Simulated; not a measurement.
**VGa15N16 (cell with a defect): density, localisation and related maps**

Input

```
crystal:
  lattice:
    - [4.5484769843, 4.5484769843, -4.5484769843]
    - [-4.5484769843, -4.5484769843, -4.5484769843]
    - [-4.5484769843, 4.5484769843, 4.5484769843]
  atoms:
    - { symbol: V, position: [0.25, 0.0, 0.75], spin: 2.0 }
    - { symbol: Ga, position: [0.5, 0.75, 0.75] }
    - { symbol: Ga, position: [0.75, 0.5, 0.75] }
    - { symbol: Ga, position: [0.75, 0.0, 0.25] }
    - { symbol: Ga, position: [0.0, 1.0, 0.0] }
    - { symbol: Ga, position: [0.25, 0.75, 0.0] }
    - { symbol: Ga, position: [0.5, 0.5, 0.0] }
    - { symbol: Ga, position: [0.75, 0.25, 0.0] }
    - { symbol: Ga, position: [0.0, 0.25, 0.75] }
    - { symbol: Ga, position: [0.5, 0.0, 0.5] }
    - { symbol: Ga, position: [0.75, 0.75, 0.5] }
    - { symbol: Ga, position: [0.0, 0.75, 0.25] }
    - { symbol: Ga, position: [0.25, 0.5, 0.25] }
    - { symbol: Ga, position: [0.5, 0.25, 0.25] }
    - { symbol: Ga, position: [0.0, 0.5, 0.5] }
    - { symbol: Ga, position: [0.25, 0.25, 0.5] }
    - { symbol: "N", position: [0.25, 0.0, 0.0] }
    - { symbol: "N", position: [0.5, 0.75, 0.0] }
    - { symbol: "N", position: [0.75, 0.5, 0.0] }
    - { symbol: "N", position: [0.75, 0.0, 0.5] }
    - { symbol: "N", position: [0.0, 0.0, 0.25] }
    - { symbol: "N", position: [0.25, 0.75, 0.25] }
    - { symbol: "N", position: [0.5, 0.5, 0.25] }
    - { symbol: "N", position: [0.75, 0.25, 0.25] }
    - { symbol: "N", position: [0.0, 0.25, 0.0] }
    - { symbol: "N", position: [0.5, 0.0, 0.75] }
    - { symbol: "N", position: [0.75, 0.75, 0.75] }
    - { symbol: "N", position: [0.0, 0.75, 0.5] }
    - { symbol: "N", position: [0.25, 0.5, 0.5] }
    - { symbol: "N", position: [0.5, 0.25, 0.5] }
    - { symbol: "N", position: [0.0, 0.5, 0.75] }
    - { symbol: "N", position: [0.25, 0.25, 0.75] }
  host:
    lattice:
      - [0.0, 2.2742384922, 2.2742384922]
      - [2.2742384922, 0.0, 2.2742384922]
      - [2.2742384922, 2.2742384922, 0.0]
    atoms:
      - { symbol: Ga, position: [0.0, 0.0, 0.0] }
      - { symbol: "N", position: [0.75, 0.75, 0.75] }
basis:
  ecutwfc: 420
  xc_grid: 2
kpoints:
  mp_grid: { grid: [2, 2, 2], shift: [0.5, 0.5, 0.5] }
hamiltonian:
  xc: pbe
scf:
  occupations: { method: gaussian, width: 0.01 }
output:
  forces: true
  stress: false
  eigenvalues: true
  populations: true
  charged_corrections:
    defect_position: [0.25, 0.0, 0.75]
    epsilon: [[10.9988, 0.0, 0.0], [0.0, 10.9988, 0.0], [0.0, 0.0, 10.9988]]
  write_density: true
  write_potential: true
  elf: true
  volumetric_format: npy
magnetization:
  spin_polarized: true
relax:
  adjacent_minimum: "off"
  f_tol: 0.025
  max_steps: 45
```

Run with:

```sh
dft run input.yaml --threads 4 --pin off --max-ram 6144MiB --backend cpu --events-out ev --progress --plain --runs-dir out
```

The fields are those of the relaxed geometry.

Spin-polarised.

The calculation used DFT PBE, scalar-relativistic, plane waves, PAW.

Core electrons are frozen (PAW), and the valence fields are smoothed inside the atomic spheres.

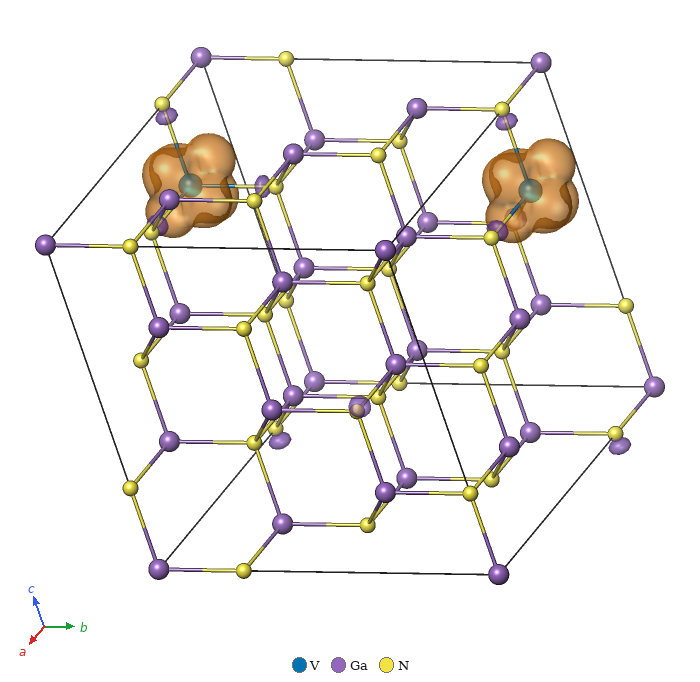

Figure 1. Isosurfaces of the spin density (up minus down) at +0.05 (orange) and −0.05 e/Å³ (purple), seen at an oblique angle. Sticks mark near contacts.

**Where is the spin, and how is it ordered?**

The largest spin moments sit on V: +1.4 μB in one cell of 32 atoms: a single local moment. The cell of the calculation (32 atoms) carries 2.0 μB of net spin moment.

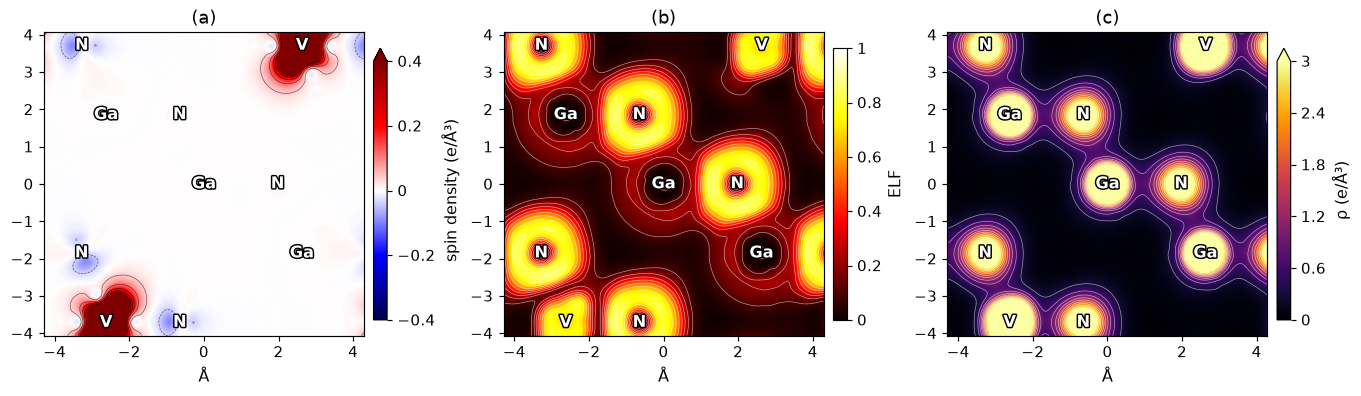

Figure 2. (a) magnetisation density (up minus down); (b) electron localisation function; (c) valence electron density on the (100) plane of the calculation cell.

**Interpret the plot.**

- The section cuts through V, Ga and N sites.
- Ga–N (1.97 Å): ρ is about 0.74 e/Å³ halfway; the ELF peaks at about 0.85 in the valence shell of N, 0.7 Å from its nucleus, and is about 0.50 at the midpoint.
- V–N (1.97 Å): ρ at the midpoint is about 0.74 e/Å³; the ELF peaks at about 0.85 in the valence shell of N, 0.6 Å from its nucleus, and is about 0.30 at the midpoint.
- Between the atoms the lowest density in this plane is 0.01 e/Å³.
- The features right at V lie inside the PAW spheres, where the map follows smoothed inner orbitals and isn't to be read closely.

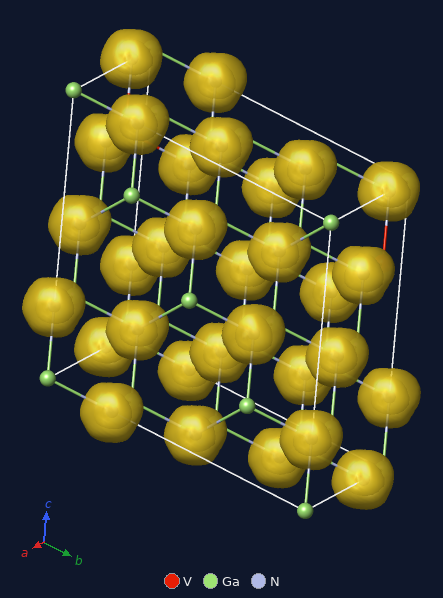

Figure 3. Isosurface of the electron localisation function at 0.75 (yellow), seen slightly off an axis. Core shells and regions of very low density are left out. Sticks mark near contacts.

**Where are the electrons localised?**

The surface consists of 16 regions wrapped around N (the valence shell of each), counted in one cell of 32 atoms. Regions shared between cells count once.

**Metal or insulator at this level of theory?**

It is gapped, with a Kohn–Sham gap of 0.87 eV at the computed k-points, an upper bound to the gap of this method.

A run of the PBE relaxation behind this (32 atoms in its input) needed 38 s on 4 threads of Arm Neoverse V2, with a peak memory of 1.6 GiB. The machine was shared, and the program was a development build.
